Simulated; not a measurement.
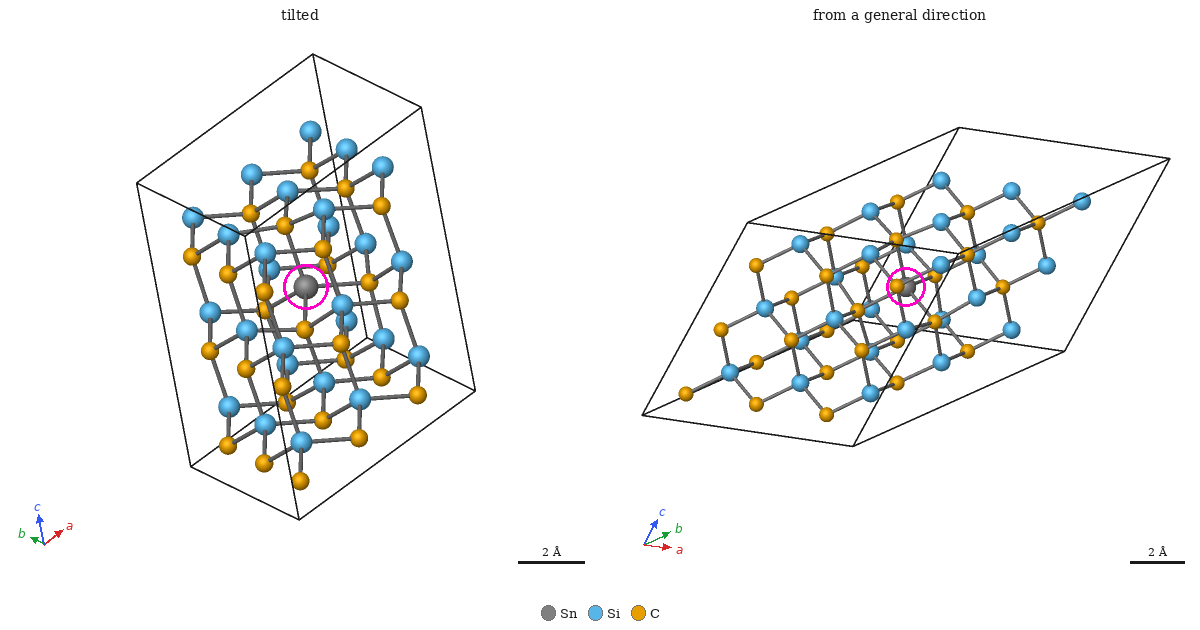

This ball-and-stick model is shown slightly off an axis and from a general direction. One supercell is framed, with atoms on its boundary repeated. The host is SiC, in a cell of 54 sites, and the cell is neutral. A ring marks the defect's site.

Q: Identify the point defect.

A: Tin on a silicon site (a substitutional impurity). It is bonded to four C in a tetrahedral arrangement at about 2.1 Å.

The atoms were relaxed in the host's cell with DFT PBE, scalar-relativistic, plane waves, PAW.

Time and hardware: the PBE relaxation behind this (54 atoms in its input) needed 15 s on 8 threads of Arm Neoverse V2, with a peak memory of 1.8 GiB. The machine was shared, and the program was a development build.
